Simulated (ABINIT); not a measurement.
# ZrS: optical-spectrum calculation (part 1 of 2)

The run: optical-spectrum calculation of ZrS (Fm-3m, 2 atoms in the cell). Method and program: Kohn-Sham DFT of a periodic cell, PBEsol, PseudoDojo NC SR PBEsol v0.4.1 standard, no spin polarisation (ABINIT 10.8.3).

The structure derives from an entry of the Crystallography Open Database.

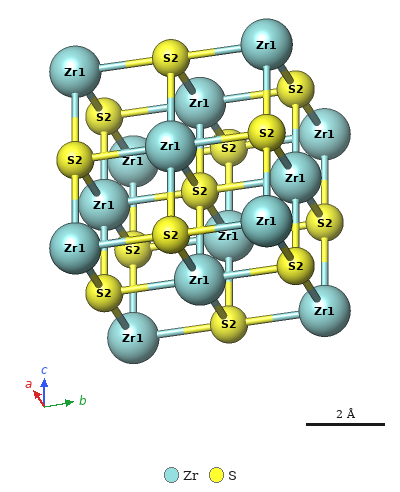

*The input geometry (ball-and-stick view of the cell 4 times as large as that of the calculation, set on its symmetry axes, seen at an oblique angle; atoms are numbered from 1 in the order of the input). An atom can appear more than once, as a periodic image.*

Key numbers

```json
{"quantity": "outcome", "value": "converged"}
{"quantity": "space group (tolerance 0.01 Å)", "value": "Fm-3m (225)"}
{"quantity": "electrons treated", "value": "18"}
{"quantity": "free energy", "value": "−1679.6627 eV"}
{"quantity": "Fermi energy", "value": "12.028 eV"}
{"quantity": "pressure", "value": "−0.09 GPa"}
{"quantity": "largest force (length of the vector)", "value": "under 0.001 eV/Å"}
{"quantity": "hardware", "value": "1 thread of Intel Xeon (Granite Rapids), 32 GiB of memory available, shared host"}
{"quantity": "wall time", "value": "56 s"}
{"quantity": "peak memory", "value": "0.7 GiB"}
```

Notes

Points of doubt noted for this run: no intraband term.

Input
```
# Datasets
ndtset 3

# Pseudopotentials
pp_dirpath "./"
pseudos "Zr.upf, S.upf"

# Structure
acell 3*1.0
rprim
     0.0000000000     4.8835262493     4.8835262493
     4.8835262493     0.0000000000     4.8835262493
     4.8835262493     4.8835262493     0.0000000000
ntypat 2
znucl 40 16
natom 2
typat 1 2
chkprim 0
chksymtnons 0
tolsym 1.0e-6
xred
            0.0            0.0            0.0
            1/2            1/2            1/2

# Plane-wave basis
ecut 33.0
ecutsm 0.5

# k points
ngkpt 6 6 6
nshiftk 4
shiftk
     0.5000000000     0.5000000000     0.5000000000
     0.5000000000     0.0000000000     0.0000000000
     0.0000000000     0.5000000000     0.0000000000
     0.0000000000     0.0000000000     0.5000000000
istwfk *1

# Exchange and correlation
ixc -116133

# Bands and occupations
occopt 3
tsmear 0.05 eV

# SCF cycle
nstep 80

# Output
iomode 3
prteig 0
prtebands 0

# Dataset 1: ground state
nband1 13
tolvrs1 1.0e-12
prtden1 1
prtwf1 0
kptopt1 1

# Dataset 2: empty bands at fixed density
iscf2 -3
getden2 1
nband2 21
nbdbuf2 4
tolwfr2 1.0e-12
nstep2 120
prtden2 0
kptopt2 1

# Dataset 3: wave functions and velocity matrix elements in the full zone
optdriver3 8
wfk_task3 "wfk_optics_fullbz"
getwfk3 2
nband3 17
kptopt3 1
prtevk3 1
inclvkb3 2
```

File optic.abi
```
&FILES
 ddkfile_1 = 'runo_DS3_1_EVK.nc',
 ddkfile_2 = 'runo_DS3_2_EVK.nc',
 ddkfile_3 = 'runo_DS3_3_EVK.nc',
 wfkfile = 'runo_DS3_WFK.nc'
/
&PARAMETERS
 broadening = 0.001837,
 domega = 0.002,
 maxomega = 0.8,
 scissor = 0.000000,
 tolerance = 0.002
/
&COMPUTATIONS
 num_lin_comp = 1,
 lin_comp = 11,
 num_nonlin_comp = 0
/
```

Launch command:
```bash
abinit run.abi > log 2>&1
optic optic.abi > optic.log 2>&1
```

The program's output
```
.Version 10.8.3 of ABINIT
 DATASET    1 : space group Fm -3 m (#225); Bravais cF (face-center cubic)
================================================================================
 Values of the parameters that define the memory need for DATASET  1.
     intxc =       0    ionmov =       0      iscf =       7    lmnmax =       6
     lnmax =       6     mgfft =      36  mpssoang =       3    mqgrid =    3001
     natom =       2  nloc_mem =       1    nspden =       1   nspinor =       1
    nsppol =       1      nsym =      48    n1xccc =    2501    ntypat =       2
    occopt =       3   xclevel =       2
       mpw =        2128          nfft =       46656          nkpt =          28
================================================================================
================================================================================

 DATASET    2 : space group Fm -3 m (#225); Bravais cF (face-center cubic)
================================================================================
 Values of the parameters that define the memory need for DATASET  2.
     intxc =       0    ionmov =       0      iscf =      -3    lmnmax =       6
     lnmax =       6     mgfft =      36  mpssoang =       3    mqgrid =    3001
     natom =       2  nloc_mem =       1    nspden =       1   nspinor =       1
    nsppol =       1      nsym =      48    n1xccc =    2501    ntypat =       2
    occopt =       3   xclevel =       2
       mpw =        2128          nfft =       46656          nkpt =          28
================================================================================
================================================================================

 DATASET    3 : space group Fm -3 m (#225); Bravais cF (face-center cubic)
================================================================================
 Values of the parameters that define the memory need for DATASET  3.
     intxc =       0    ionmov =       0      iscf =       7    lmnmax =       6
     lnmax =       6     mgfft =      36  mpssoang =       3    mqgrid =    3001
     natom =       2  nloc_mem =       1    nspden =       1   nspinor =       1
    nsppol =       1      nsym =      48    n1xccc =    2501    ntypat =       2
    occopt =       3   xclevel =       2
       mpw =        2128          nfft =       46656          nkpt =          28
================================================================================
================================================================================

--------------------------------------------------------------------------------
------------- Echo of variables that govern the present computation ------------
--------------------------------------------------------------------------------
 -outvars: echo values of preprocessed input variables --------
            acell      1.0000000000E+00  1.0000000000E+00  1.0000000000E+00 Bohr
              amu      9.12240000E+01  3.20660000E+01
          chkprim           0
      chksymtnons           0
             ecut      3.30000000E+01 Hartree
           ecutsm      5.00000000E-01 Hartree
           getden1          0
           getden2          1
           getden3          0
           getwfk1          0
           getwfk2          0
           getwfk3          2
             iscf1          7
             iscf2         -3
             iscf3          7
              ixc     -116133
           jdtset        1    2    3
         kptrlatt        6   -6    6     -6    6    6     -6   -6    6
          kptrlen      5.86023150E+01
            natom           2
            nband1         13
            nband2         21
            nband3         17
           nbdbuf1          0
           nbdbuf2          4
           nbdbuf3          0
           ndtset           3
            ngfft          36      36      36
             nkpt          28
            nstep1         80
            nstep2        120
            nstep3         80
             nsym          48
           ntypat           2
           occopt           3
        optdriver1          0
        optdriver2          0
        optdriver3          8
           prtden1          1
           prtden2          0
           prtden3          1
        prtebands           0
           prteig           0
           prtevk1          0
           prtevk2          0
           prtevk3          1
            prtwf1          0
            prtwf2          1
            prtwf3          1
            rprim      0.0000000000E+00  4.8835262493E+00  4.8835262493E+00
                       4.8835262493E+00  0.0000000000E+00  4.8835262493E+00
                       4.8835262493E+00  4.8835262493E+00  0.0000000000E+00
           shiftk      5.00000000E-01  5.00000000E-01  5.00000000E-01
          spgroup         225
           tolsym      1.00000000E-06
           tolvrs1     1.00000000E-12
           tolvrs2     0.00000000E+00
           tolvrs3     0.00000000E+00
           tolwfr1     0.00000000E+00
           tolwfr2     1.00000000E-12
           tolwfr3     0.00000000E+00
           tsmear      1.83746611E-03 Hartree
            typat      1  2
         wfk_task1          0
         wfk_task2          0
         wfk_task3          7
           xangst      0.0000000000E+00  0.0000000000E+00  0.0000000000E+00
                       2.5842507982E+00  2.5842507982E+00  2.5842507982E+00
            xcart      0.0000000000E+00  0.0000000000E+00  0.0000000000E+00
                       4.8835262493E+00  4.8835262493E+00  4.8835262493E+00
             xred      0.0000000000E+00  0.0000000000E+00  0.0000000000E+00
                       5.0000000000E-01  5.0000000000E-01  5.0000000000E-01
            znucl       40.00000   16.00000

================================================================================

 chkinp: Checking input parameters for consistency, jdtset=   1.

 chkinp: Checking input parameters for consistency, jdtset=   2.

 chkinp: Checking input parameters for consistency, jdtset=   3.

================================================================================
== DATASET  1 ==================================================================

--- !DatasetInfo
iteration_state: {dtset: 1, }
dimensions: {natom: 2, nkpt: 28, mband: 13, nsppol: 1, nspinor: 1, nspden: 1, mpw: 2128, }
cutoff_energies: {ecut:  33.0, pawecutdg:  -1.0, }
electrons: {nelect:   1.80000000E+01, charge:   0.00000000E+00, occopt:   3.00000000E+00, tsmear:   1.83746611E-03, }
meta: {optdriver: 0, ionmov: 0, optcell: 0, iscf: 7, paral_kgb: 0, }
...

 Real(R)+Recip(G) space primitive vectors, cartesian coordinates (Bohr,Bohr^-1):
 R(1)=  0.0000000  4.8835262  4.8835262  G(1)= -0.1023850  0.1023850  0.1023850
 R(2)=  4.8835262  0.0000000  4.8835262  G(2)=  0.1023850 -0.1023850  0.1023850
 R(3)=  4.8835262  4.8835262  0.0000000  G(3)=  0.1023850  0.1023850 -0.1023850
 Unit cell volume ucvol=  2.3293276E+02 bohr^3
 Angles (23,13,12)=  6.00000000E+01  6.00000000E+01  6.00000000E+01 degrees

 getcut: wavevector=  0.0000  0.0000  0.0000  ngfft=  36  36  36
         ecut(hartree)=     33.000   => boxcut(ratio)=   2.01573

--- Pseudopotential description ------------------------------------------------
- pspini: atom type   1  psp file is ./Zr.upf
  40.00000  12.00000  180301                  znucl, zion, pspdat
12 -116133 2 -1 1604                          pspcod,pspxc,lmax,lloc,mmax
     nproj     2     2     2

- pspini: atom type   2  psp file is ./S.upf
  16.00000   6.00000  180301                  znucl, zion, pspdat
12 -116133 2 -1 1146                          pspcod,pspxc,lmax,lloc,mmax
     nproj     2     2     2

   4.96906426E+02                                ecore*ucvol(ha*bohr**3)
--------------------------------------------------------------------------------

================================================================================

--- !BeginCycle
iteration_state: {dtset: 1, }
solver: {iscf: 7, nstep: 80, nline: 4, wfoptalg: 0, }
tolerances: {tolvrs: 1.00E-12, }
...

     iter   Etot(hartree)      deltaE(h)  residm     vres2
 ETOT  1  -61.694433153062    -6.169E+01 6.083E-02 5.488E+01
 ETOT  2  -61.720942392084    -2.651E-02 1.415E-02 3.018E+01
 ETOT  3  -61.726457275182    -5.515E-03 2.820E-03 2.368E-02
 ETOT  4  -61.726465557255    -8.282E-06 1.979E-03 4.952E-04
 ETOT  5  -61.726465655722    -9.847E-08 1.729E-03 1.764E-05
 ETOT  6  -61.726465659051    -3.329E-09 2.273E-04 6.527E-08
 ETOT  7  -61.726465659074    -2.325E-11 3.943E-04 5.337E-10
 ETOT  8  -61.726465659076    -1.904E-12 1.122E-04 4.939E-11
 ETOT  9  -61.726465659075     1.201E-12 8.043E-05 2.086E-13

 At SCF step    9       vres2   =  2.09E-13 < tolvrs=  1.00E-12 =>converged.

 Cartesian components of stress tensor (hartree/bohr^3)
  sigma(1 1)=  3.08204834E-06  sigma(3 2)=  0.00000000E+00
  sigma(2 2)=  3.08204834E-06  sigma(3 1)=  0.00000000E+00
  sigma(3 3)=  3.08204834E-06  sigma(2 1)=  0.00000000E+00
```
